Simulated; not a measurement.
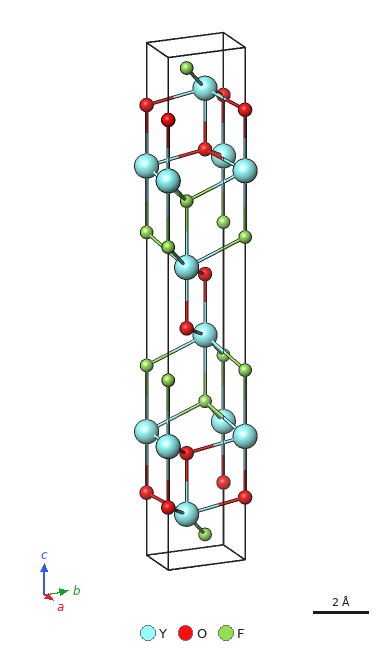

View slightly off an axis, drawn as a ball-and-stick model. The lines enclose the conventional unit cell; boundary atoms appear with their images. Cell: a = 3.82 Å, b = 3.82 Å, c = 19.11 Å, α = 90.00°, β = 90.00°, γ = 120.00°.

The structure comes from a structure as deposited in the Crystallography Open Database. Earlier steps of the study may have refined or changed the cell and positions. The program was used for an electronic-structure calculation on it.

Describe the crystal.

Formula: YOF. The atoms follow space group R-3m (No. 166); the Bravais lattice is rhombohedral (trigonal R). The cell has 18 atoms, namely 6 Y, 6 O, 6 F. Each Y has four O and four F in a distorted cubic arrangement (about 2.3 Å to O, 2.5 Å to F). O bonds to four Y in a distorted tetrahedral arrangement at about 2.3 Å. Around each F lie four Y in a distorted tetrahedral arrangement at about 2.4 Å. The bonds build a three-dimensional framework.

The numbers come from DFT PBE, scalar-relativistic, plane waves, PAW, using plane waves to 420 eV, k-points about 0.32 Å⁻¹ apart, Gaussian smearing of 0.02 eV, no spin polarisation.

Metal or not?

An insulator at this level, with a gap of 4.98 eV, direct.

What charge does Bader's analysis assign to each element?

Y +2.23 e; O -1.40 e; F -0.84 e.

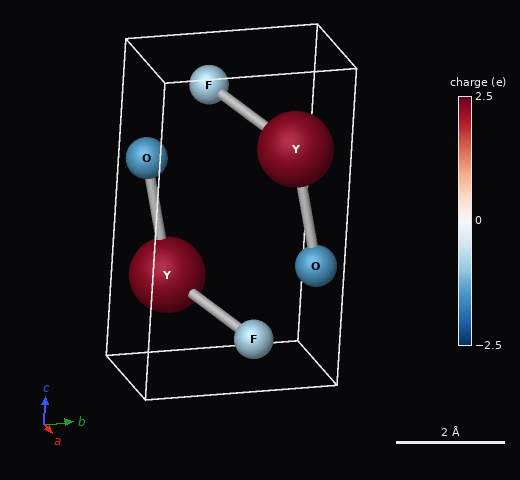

The atoms coloured by those charges. The run's cell of 6 atoms is drawn in a reduced setting, so axes and origin can differ from the first picture.

Does the calculation find this structure at rest?

Yes. All forces vanish to within 0.01 eV/Å. The pressure is 0.0 GPa, close to zero.

A run of the PBE single point behind this (6 atoms in its input) needed 58 s of wall time on one thread of Arm Neoverse V1, with a peak memory of 0.43 GiB. The command was `dft run input.yaml --threads 1 --pin off --max-ram 2560MiB --backend cpu --events-out ev --progress --plain --runs-dir out`. The host was shared, so the time is rough. The program was a development build.
